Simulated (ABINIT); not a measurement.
LuNiC₂: hubbard response calculation (part 4 of 4)

The same run, continued: LuNiC₂ (Amm2, 4 atoms in the cell); Kohn-Sham DFT of a periodic cell, LDA, DFT+U, JTH PAW LDA v2.0, spin-polarised (ABINIT 10.8.3); cutoff 1115.67 eV, 4×4×4 k-mesh, fermi-dirac of 0.05 eV, collinear spins. The structure derives from a Materials Project entry.

Geometry of the input (Å; fractional positions):
```
3.4477  0.0000  0.0000
0.0000  2.2284  2.9570
0.0000  -2.2284  2.9570
Ni 0.5000  0.3889  0.3889
Lu 0.0000  0.9982  0.9982
C  0.5000  0.5448  0.8531
C  0.5000  0.8531  0.5448
```

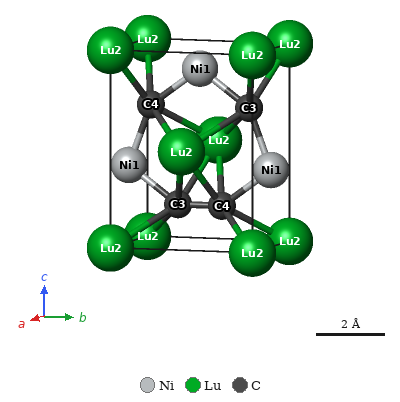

*The structure (ball-and-stick view of the cell 2 times as large as that of the calculation, set on its symmetry axes, seen slightly off an axis; atoms are numbered from 1 in the order of the input). An atom can appear more than once, as a periodic image.*

### Output, continued
```
 cartesian forces (eV/Angstrom) at end:
    1      0.00000001236874     0.00000048621874    -0.01652195075476
    2      0.00000004371945    -0.00000043031911     0.07645673034345
    3     -0.00000006120318     0.05801109260745    -0.02996732870566
    4      0.00000000511498    -0.05801114850707    -0.02996745088303
 frms,max,avg= 3.4934791E-02 7.6456730E-02  -2.340E-08 -8.339E-08 -3.945E-04 e/A
 length scales=  6.515214792519  6.996952796387  6.996952796387 bohr
              =  3.447703190000  3.702627963100  3.702627963100 angstroms
 Fermi (or HOMO) energy (hartree) =   0.34798   Average Vxc (hartree)=  -0.45390
 Magnetization (Bohr magneton)=  3.32385989E-02
 Total spin up =  2.54833807E+01   Total spin down =  2.55166193E+01
 Eigenvalues (hartree) for nkpt=  36  k points, SPIN UP:
 kpt#   1, nband= 31, wtk=  0.01563, kpt=  0.0000  0.0000  0.0000 (reduced coord)
  -3.43187   -2.00133   -1.99751   -1.98029   -1.71742   -0.64057   -0.63894   -0.63810
  -0.24474    0.03305    0.08188    0.13534    0.15911    0.16345    0.16414    0.16619
   0.16700    0.16822    0.17700    0.20839    0.21069    0.24717    0.25773    0.27098
   0.29735    0.36478    0.36738    0.42983    0.49382    0.49716    0.51385
      occupation numbers for kpt#   1
   1.00000    1.00000    1.00000    1.00000    1.00000    1.00000    1.00000    1.00000
   1.00000    1.00000    1.00000    1.00000    1.00000    1.00000    1.00000    1.00000
   1.00000    1.00000    1.00000    1.00000    1.00000    1.00000    1.00000    1.00000
   1.00000    0.00011    0.00003    0.00000    0.00000    0.00000    0.00000
 prteigrs : prtvol=0 or 1, do not print more k-points.

 Eigenvalues (hartree) for nkpt=  36  k points, SPIN DOWN:
 kpt#   1, nband= 31, wtk=  0.01563, kpt=  0.0000  0.0000  0.0000 (reduced coord)
  -3.43575   -2.00537   -2.00137   -1.98361   -1.71731   -0.64043   -0.63872   -0.63796
  -0.24436    0.03118    0.08171    0.13370    0.15922    0.16352    0.16409    0.16619
   0.16693    0.16828    0.17649    0.20466    0.20779    0.23737    0.24924    0.26729
   0.29180    0.36118    0.36231    0.43032    0.49230    0.49729    0.51336
      occupation numbers for kpt#   1
   1.00000    1.00000    1.00000    1.00000    1.00000    1.00000    1.00000    1.00000
   1.00000    1.00000    1.00000    1.00000    1.00000    1.00000    1.00000    1.00000
   1.00000    1.00000    1.00000    1.00000    1.00000    1.00000    1.00000    1.00000
   1.00000    0.00076    0.00041    0.00000    0.00000    0.00000    0.00000
 prteigrs : prtvol=0 or 1, do not print more k-points.

--- !EnergyTerms
iteration_state     : {dtset: 3, }
comment             : Components of total free energy in Hartree
kinetic             :  4.99628157251874E+01
hartree             :  1.10740996465618E+02
xc                  : -1.64414606663547E+01
Ewald energy        : -2.80573427756451E+02
psp_core            :  1.73891507228148E+01
local_psp           : -2.93023227077410E+02
PAW spherical_terms : -4.87048888393201E+01
internal            : -4.60650041425916E+02
'-kT*entropy'       : -2.45577440954837E-04
total_energy        : -4.60650287003357E+02
total_energy_eV     : -1.25349328839703E+04
...

--- !EnergyTermsDC
iteration_state     : {dtset: 3, }
comment             : '"Double-counting" decomposition of free energy'
band_energy         : -2.06420730562628E+01
Ewald energy        : -2.80573427756451E+02
psp_core            :  1.73891507228148E+01
xc_dc               : -1.06749078076497E+02
PAW spherical_terms : -7.00749548318294E+01
internal            : -4.60650382998225E+02
'-kT*entropy'       : -2.45577440954837E-04
total_energy_dc     : -4.60650628575666E+02
total_energy_dc_eV  : -1.25349421786264E+04
...

--- !EnergyTermsWithPAWCore
iteration_state     : {dtset: 3, }
comment             : 'Components of total free energy, including PAW core contributions'
Total energy        : -1.61486871280987E+04
Total energy DC     : -1.61486874696711E+04
Total energy (eV)   : -4.39428162808197E+05
Total energy DC (eV): -4.39428172102853E+05
...

 Cartesian components of stress tensor (hartree/bohr^3)
  sigma(1 1)=  1.80967395E-04  sigma(3 2)=  1.14852933E-10
  sigma(2 2)=  2.42354046E-04  sigma(3 1)=  6.52111360E-11
  sigma(3 3)=  2.11511315E-04  sigma(2 1)=  7.58768869E-12

-Cartesian components of stress tensor (GPa)         [Pressure= -6.2258E+00 GPa]
- sigma(1 1)=  5.32424458E+00  sigma(3 2)=  3.37908996E-06
- sigma(2 2)=  7.13030221E+00  sigma(3 1)=  1.91857786E-06
- sigma(3 3)=  6.22287773E+00  sigma(2 1)=  2.23237509E-07

== END DATASET(S) ==============================================================
================================================================================

 -outvars: echo values of variables after computation  --------
            acell      6.5152147925E+00  6.9969527964E+00  6.9969527964E+00 Bohr
           etotal1    -4.6065062858E+02
           etotal2    -4.6065050259E+02
           etotal3    -4.6065062858E+02
            fcart1     1.7256996288E-10  2.0422989741E-09 -3.2088248428E-04
                       4.7780086637E-12 -1.0388459736E-09  1.4865439796E-03
                      -2.2986881601E-10  1.1285798680E-03 -5.8282993799E-04
                       5.2520844469E-11 -1.1285808715E-03 -5.8283155735E-04
            fcart2     5.8741393897E-09  1.9396065517E-08 -2.3027231887E-04
                      -5.7018649855E-09 -1.4997348247E-08  1.2725162762E-03
                      -5.1521667094E-10  9.8125989033E-04 -5.2112051470E-04
                       3.4294226673E-10 -9.8126428905E-04 -5.2112344268E-04
            fcart3     2.4053378901E-10  9.4554490269E-09 -3.2130078689E-04
                       8.5020801042E-10 -8.3683744068E-09  1.4868466797E-03
                      -1.1902123487E-09  1.1281361372E-03 -5.8277175843E-04
                       9.9470549292E-11 -1.1281372242E-03 -5.8277413440E-04
            rprim      1.0000000000E+00  0.0000000000E+00  0.0000000000E+00
                       0.0000000000E+00  6.0183330930E-01  7.9862173010E-01
                       0.0000000000E+00 -6.0183330930E-01  7.9862173010E-01
           strten1     1.8095581677E-04  2.4235262823E-04  2.1150841523E-04
                      -7.8900596652E-12 -3.1648468839E-12  1.2608926850E-10
           strten2     1.8193334540E-04  2.4284330377E-04  2.1349483048E-04
                       5.0280045482E-11  2.9675088222E-11 -1.2280484021E-10
           strten3     1.8096739515E-04  2.4235404605E-04  2.1151131496E-04
                       1.1485293345E-10  6.5211135970E-11  7.5876886926E-12
           xangst      1.7238515950E+00 -4.7085062223E-17  2.2999848689E+00
                       0.0000000000E+00 -5.9909439817E-17  5.9035474958E+00
                       1.7238515950E+00 -6.8696300924E-01  4.1334794364E+00
                       1.7238515950E+00  6.8696300924E-01  4.1334794364E+00
             xred      5.0000000000E-01  3.8890523000E-01  3.8890523000E-01
                       0.0000000000E+00  9.9823287000E-01  9.9823287000E-01
                       5.0000000000E-01  5.4479085000E-01  8.5307206000E-01
                       5.0000000000E-01  8.5307206000E-01  5.4479085000E-01
 Calculation completed.
```

### File lruj.log
```
.Version 10.8.3 of LRUJ
--------------------------------------------------------|---------------------------------------
 Linear:        -0.5122287    -0.9212841     0.8668115  |    0.0000363    0.0003891    0.0004788
 Quadratic:     -0.5122480    -0.9214973     0.8669892  |    0.0000335    0.0003578    0.0004404
*************************************************************************************************
*************************************************************************************************
```

### Key numbers

| quantity | value |
| --- | --- |
| outcome | converged |
| space group (tolerance 0.01 Å) | Amm2 (38) |
| electrons treated | 51 |
| free energy | −12534.9376 eV |
| Fermi energy | 9.468 eV |
| gap on the k-point mesh | none (metallic) |
| net moment of the cell | 0.00 μB |
| pressure | −6.27 GPa |
| largest force (length of the vector) | 0.062 eV/Å |
| hardware | 1 thread of Arm Neoverse V1, 24 GiB of memory available, shared host |
| wall time | 43 min |
| peak memory | 0.34 GiB |

### Notes

Points of doubt noted for this run: cell small for linear response; moments collapsed. The cell is under a tension of 6.3 GPa at this level, so it is not at its volume of zero pressure.
